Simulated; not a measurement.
# Run report: GeSe$_{2}$, band-structure calculation

GeSe$_{2}$ (I2₁2₁2₁, 6 atoms in the cell), computed with DFT, r2SCAN, plane waves, PAW, no spin polarisation.

The structure derives from a Materials Project entry. The geometry comes from this level: r2SCAN (a point of a series of strains). It belongs to a series of runs on one base structure; here: uniaxial_y strain -2.8%.

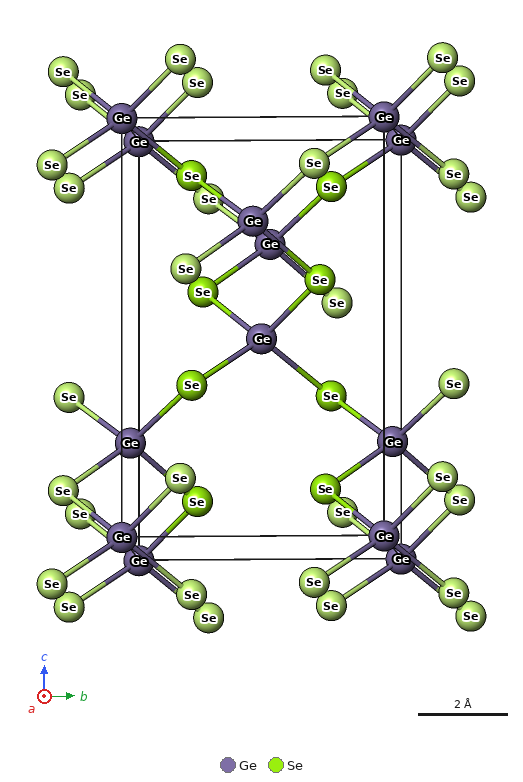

**Figure 1.** The input geometry (ball-and-stick view of the cell 2 times as large as that of the calculation, set on its symmetry axes, seen at an oblique angle; neighbours outside the cell are drawn fainter).

**Input file**
```yaml
crystal:
  lattice:
    - [-2.9790481995, 2.8962306596, 4.7701151931]
    - [2.9790481995, -2.8962306596, 4.7701151931]
    - [2.9790481995, 2.8962306596, -4.7701151931]
  atoms:
    - { symbol: Ge, position: [0.7514532739, 0.2514532739, 0.5] }
    - { symbol: Ge, position: [-0.0014532739, -0.0014532739, 0.0] }
    - { symbol: Se, position: [0.6301500639, 0.625, 0.5051500639] }
    - { symbol: Se, position: [0.375, 0.8854518353, 0.0104518353] }
    - { symbol: Se, position: [0.875, 0.3645481647, 0.9895481647] }
    - { symbol: Se, position: [0.1198499361, 0.125, 0.4948499361] }
kpoints:
  mp_grid: { grid: [6, 6, 6] }
  band_path:
    path:
      - [0.0, 0.0, 0.0]
      - [0.0, 0.0, 0.5]
      - [0.25, 0.25, 0.25]
      - [0.0, 0.5, 0.0]
      - [0.5, 0.5, -0.5]
      - [0.3475073458, 0.6524926542, -0.3475073458]
      - [-0.3475073458, 0.3475073458, 0.3475073458]
      - [-0.1950146915, 0.1950146915, 0.5]
      - [0.5, 0.5, -0.1950146915]
      - [0.479167, 0.479167, -0.479167]
    npoints: 1
hamiltonian:
  xc: r2scan
scf:
  occupations: { method: fixed }
  n_extra_bands: 5
output:
  forces: true
  stress: true
  eigenvalues: true
```

Run as:
```bash
dft run input.yaml --threads 4 --pin off --max-ram 4608MiB --backend cpu --events-out ev --progress --plain --runs-dir out
```

**The program's output**
```
scf.n_extra_bands = 5 over 46 filled bands (N_el = 92.0): the run solves 51 bands
Engine: dft, x86_64-unknown-linux-gnu
Pseudopotentials: kind: paw
Pseudopotential: Ge, paw, valence charge 14, recommended cutoff 500 eV (meta_gga), Ge.paw
Pseudopotential: Se, paw, valence charge 16, recommended cutoff 500 eV (meta_gga), Se.paw
Functional definition: r2SCAN
  parameter k0 = 0.174
  parameter k1 = 0.065
  parameter a1 = 4.9479
  exchange = r2scan_x(k0 = k0, k1 = k1, a1 = a1)
  correlation = r2scan_c
Crystal: 6 atoms, lattice volume = 164.626 Å³
Basis set: ecut = 500 eV, 4193 PW (Γ), exchange–correlation on 192×192×192 points (64 copies of the dense FFT grid, shifted against one another)
Bands: 51, of which v1, the nominal top of the filled ones, is band 46 counted from 1 (45 counted from 0)
Symmetry: 4 space group operations
Space group: I212121 (ITA 24), of the structure as read, at distance tolerance 5.5e-5 Å
k-points: 46 of 216 (time reversal used)
Non-local potential: Ge, projectors of the file, l = 0: 2, l = 1: 2, l = 2: 3, l = 3: 1
Non-local potential: Se, projectors of the file, l = 0: 2, l = 1: 2, l = 2: 3, l = 3: 1
PAW form: soft (Blöchl's): semilocal exchange-correlation on the pseudo side does not see the compensation charge
PAW frozen core: Ge, regenerated for the run's functional (the file was generated under x = pbe(κ = 0.804, μ = 0.2195149727645171), c = pbe(β = 0.06672455060314922))
PAW frozen core: Se, regenerated for the run's functional (the file was generated under x = pbe(κ = 0.804, μ = 0.2195149727645171), c = pbe(β = 0.06672455060314922))
PAW one-centre angular grid: Ge, 590 points (default); XC on 160 Gauss nodes
PAW one-centre angular grid: Se, 590 points (default); XC on 160 Gauss nodes
Initial density: superposition of atomic densities (neutral atoms: chi_scale 0, normalization atom), corrected by the library's trained network
Initial wavefunctions: pseudopotential atomic-orbital guess
Functional: x = r2scan, c = r2scan; τ floored in thin density (d = 2e-4 eV/Å³)
SCF iter   1: F=—  HF=-30520.157768 eV  |F-HF|=—  |Δ(HF+E_count)|=         —  Δρ=4.56e-3  dr2=2.49e-2  dr2_τ=1.73e-2  ethr=1.77e-3  ⟨swp⟩=5.0  Hψ=7642  notcnv=0  defer=137
preconditioner: auto → Resta (q_TF=auto, 2.476 Å⁻¹)  ε∞=4.1  [insulator: Δε(μ)=1.920 eV  Ē_g=9.345 eV  n_scr=42 (ndim 8)  ℏωp=16.4 eV  f_vac=0.134  ε∞_Penn≈4.1]
SCF iter   2: F=—  HF=-30520.174818 eV  |F-HF|=—  |Δ(HF+E_count)|=   1.70e-2  Δρ=1.94e-3  dr2=7.37e-3  dr2_τ=1.11e-4  ethr=2.71e-5  ⟨swp⟩=2.5  Hψ=5089  notcnv=0  defer=138
SCF iter   3: F=—  HF=-30520.174538 eV  |F-HF|=—  |Δ(HF+E_count)|=   2.79e-4  Δρ=9.40e-4  dr2=1.18e-3  dr2_τ=1.43e-5  ethr=8.01e-6  ⟨swp⟩=2.0  Hψ=2919  notcnv=0  defer=138
SCF iter   4: F=—  HF=-30520.174614 eV  |F-HF|=—  |Δ(HF+E_count)|=   7.62e-5  Δρ=1.98e-4  dr2=5.99e-5  dr2_τ=1.45e-6  ethr=1.28e-6  ⟨swp⟩=2.0  Hψ=3588  notcnv=0  defer=138
SCF iter   5: F=—  HF=-30520.174619 eV  |F-HF|=—  |Δ(HF+E_count)|=   4.42e-6  Δρ=7.84e-5  dr2=1.12e-5  dr2_τ=1.72e-7  ethr=6.52e-8  ⟨swp⟩=2.0  Hψ=4416  notcnv=0  defer=50
SCF iter   6: F=—  HF=-30520.174622 eV  |F-HF|=—  |Δ(HF+E_count)|=   3.49e-6  Δρ=2.09e-5  dr2=1.01e-6  dr2_τ=1.15e-8  ethr=1.22e-8  ⟨swp⟩=3.0  Hψ=4416  notcnv=0  defer=53
SCF iter   7: F=-30520.174623 eV  HF=-30520.174623 eV  |F-HF|=7.85e-9  |Δ(HF+E_count)|=   6.79e-7  Δρ=6.35e-6  dr2=6.92e-8  dr2_τ=1.10e-9  ethr=1.09e-10  ⟨swp⟩=9.5  Hψ=11921  notcnv=0
SCF 1 converged in 7 iterations: F = -30520.174623 eV  dr2 = 6.92e-8
  greatest PAW one-centre occupation: 1.000 electrons in one spin orbital (limit 2), on the Se atom at site 4 (counted from 0), in its partial waves of l = 2
```

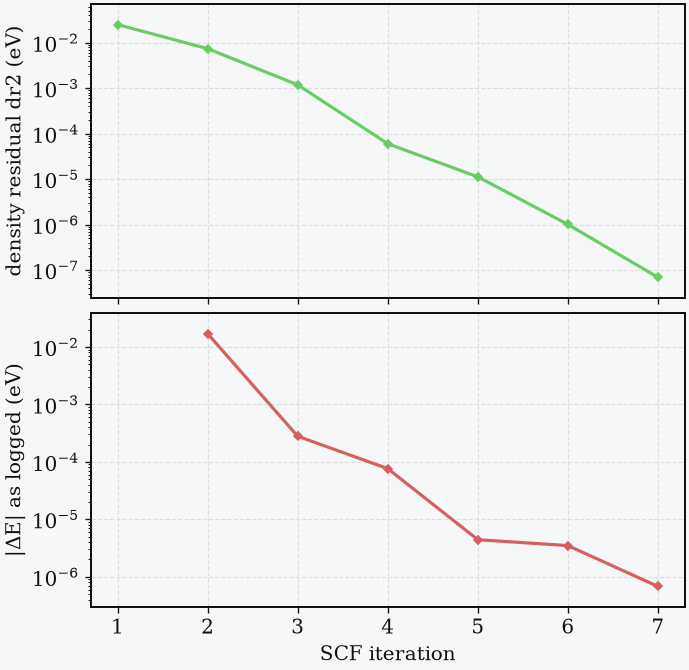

**Figure 2.** Convergence of the self-consistent field: density residual dr2 and size of the energy change against the SCF iteration. The residual falls at every step.

```
NSCF: frozen V_eff on 10 k-points
SCF converged after 7 iterations
Free energy (F): -30520.174623 eV
Harris-Foulkes:  -30520.174623 eV  (|F-HF|=7.85e-9)
Internal energy: -30520.174623 eV  (E = F + TS)
E sigma→0 (E₀):  -30520.174623 eV
Fermi energy:    5.549179 eV
--- Per-component energies (eV) ---
  E_band       = -2090.724166
  E_kinetic    = 693.680252
  E_local      = -16211.619478  (includes V_loc(G=0)·N_el)
  E_nonlocal   = -1537.871935
  E_hartree    = 7660.590049
  E_xc         = -529.391123
  E_vxc        = -556.495857  (∫ρ·V_xc dr)
  E_paw        = -11771.026310  (= ΣΔE_a)
  E_vpaw       = 171.749599  (= ΣTr[D̂ρ^β])
  E_aug_tail   = -0.000793  (compensation charges beyond the density's cutoff)
  E_vtau       = 28.665728  (kinetic-family band-sum trace: ∫τ·v_τ [+ j·A + Jᵃ·Aᵃ] dr)
  E_ewald      = -8815.304672
  E_core_change = -9.230613  (= ΣΔE_core)
  E_smearing   = -0.000000  (= −TS)
  E_closure    = -0.000000  (closes the sum)
  Σ components = -30520.174623   (vs F -30520.174623, Δ=0.00e0)
--- Forces (eV/Å), atoms counted from 1 ---
  atom   1  Ge     0.00000000     0.00000000     0.00003651
  atom   2  Ge     0.00000000     0.00000000    -0.00003651
  atom   3  Se     0.00000000     0.00008094     0.00000000
  atom   4  Se     0.00002377     0.00000000     0.00000000
  atom   5  Se    -0.00002377    -0.00000000     0.00000000
  atom   6  Se    -0.00000000    -0.00008094     0.00000000
  max |Σ_I F_I| component: 1.73e-18 eV/Å
--- Stress (GPa, compression-positive) ---
       -0.012339       0.000000       0.000000
        0.000000       1.125943       0.000000
        0.000000       0.000000       0.628463
  P = ⅓ Tr σ = 0.5807 GPa (5.807 kbar)
--- Band table (eV; the first three rows and the last of 46) ---
  k-point 0: bands = ["-42.3699", "-42.3696", "-42.3678", "-42.3675", "-42.3661", "-42.3660", "-42.3645", "-42.3645", "-42.2198", "-42.2197", "-42.2168", "-42.2168", "-42.1634", "-42.1632", "-42.1595", "-42.1593", "-42.1346", "-42.1346", "-42.1304", "-42.1303", "-19.8628", "-19.8518", "-19.8481", "-19.8481", "-19.8348", "-19.8330", "-19.8102", "-19.8090", "-19.8048", "-19.8029", "-9.2122", "-7.1374", "-7.1302", "-6.7133", "-3.7688", "-0.4819", "0.8707", "0.8793", "1.7235", "2.1009", "3.5305", "3.5751", "3.6505", "5.1031", "5.2596", "5.5492", "7.7638", "8.2445", "8.4259", "10.4145", "10.4366"]
  k-point 1: bands = ["-42.3699", "-42.3696", "-42.3677", "-42.3676", "-42.3661", "-42.3660", "-42.3645", "-42.3645", "-42.2198", "-42.2197", "-42.2168", "-42.2168", "-42.1634", "-42.1632", "-42.1595", "-42.1593", "-42.1346", "-42.1346", "-42.1304", "-42.1303", "-19.8623", "-19.8527", "-19.8488", "-19.8454", "-19.8358", "-19.8339", "-19.8099", "-19.8084", "-19.8050", "-19.8031", "-9.0822", "-7.3182", "-7.1773", "-6.7830", "-3.5470", "-0.8378", "0.9634", "1.2235", "1.9509", "2.0035", "3.6158", "3.6731", "3.8233", "4.6104", "5.0975", "5.2351", "8.1953", "8.3586", "9.0052", "10.2502", "10.5253"]
  k-point 2: bands = ["-42.3698", "-42.3697", "-42.3677", "-42.3676", "-42.3661", "-42.3660", "-42.3645", "-42.3645", "-42.2198", "-42.2198", "-42.2168", "-42.2168", "-42.1633", "-42.1633", "-42.1594", "-42.1594", "-42.1346", "-42.1346", "-42.1303", "-42.1303", "-19.8609", "-19.8555", "-19.8462", "-19.8425", "-19.8384", "-19.8362", "-19.8090", "-19.8076", "-19.8053", "-19.8037", "-8.7233", "-7.7302", "-7.2350", "-6.9838", "-3.0064", "-1.5401", "1.3360", "1.7055", "1.7872", "2.4209", "3.1778", "3.7763", "4.3200", "4.6103", "4.9224", "5.0801", "8.1189", "8.2022", "9.5171", "10.3028", "10.4161"]
  k-point 45: bands = ["-42.3699", "-42.3696", "-42.3679", "-42.3675", "-42.3661", "-42.3660", "-42.3645", "-42.3645", "-42.2198", "-42.2197", "-42.2168", "-42.2168", "-42.1634", "-42.1632", "-42.1595", "-42.1593", "-42.1346", "-42.1346", "-42.1304", "-42.1303", "-19.8555", "-19.8553", "-19.8533", "-19.8499", "-19.8331", "-19.8310", "-19.8099", "-19.8075", "-19.8058", "-19.8038", "-8.2727", "-8.2306", "-7.2426", "-7.1561", "-2.1666", "-2.1558", "1.6279", "1.7004", "3.1181", "3.1673", "3.3296", "3.3561", "3.5633", "3.5736", "4.9760", "5.0836", "7.4482", "7.4744", "8.7712", "8.9182", "10.5044"]
```

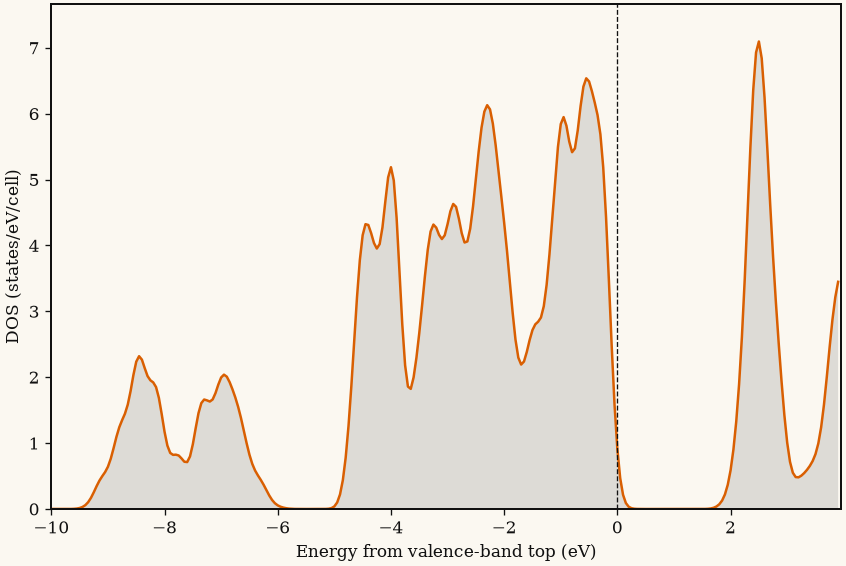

**Figure 3.** Density of states (the curve is built from the levels of the k mesh with Gaussians 0.3 eV wide, which also blur the band edges), with energies from the valence-band top. There is a gap of 1.90 eV on the k-point mesh. Small ripples come from the finite k-point mesh.

**Summary**

```json
{"quantity": "outcome", "value": "converged"}
{"quantity": "space group (tolerance 0.01 Å)", "value": "I2₁2₁2₁ (24)"}
{"quantity": "electrons treated", "value": "92"}
{"quantity": "free energy", "value": "−30520.1746 eV"}
{"quantity": "Fermi energy", "value": "5.549 eV"}
{"quantity": "gap on the k-point mesh", "value": "1.90 eV"}
{"quantity": "pressure", "value": "0.58 GPa"}
{"quantity": "largest force (length of the vector)", "value": "under 0.001 eV/Å"}
{"quantity": "hardware", "value": "4 threads of Intel Xeon @ 2.50GHz (Skylake/Cascade Lake), 189 GiB of memory available, shared host"}
{"quantity": "wall time", "value": "41 s (CPU time 2.4 min)"}
{"quantity": "peak memory", "value": "1.1 GiB"}
```
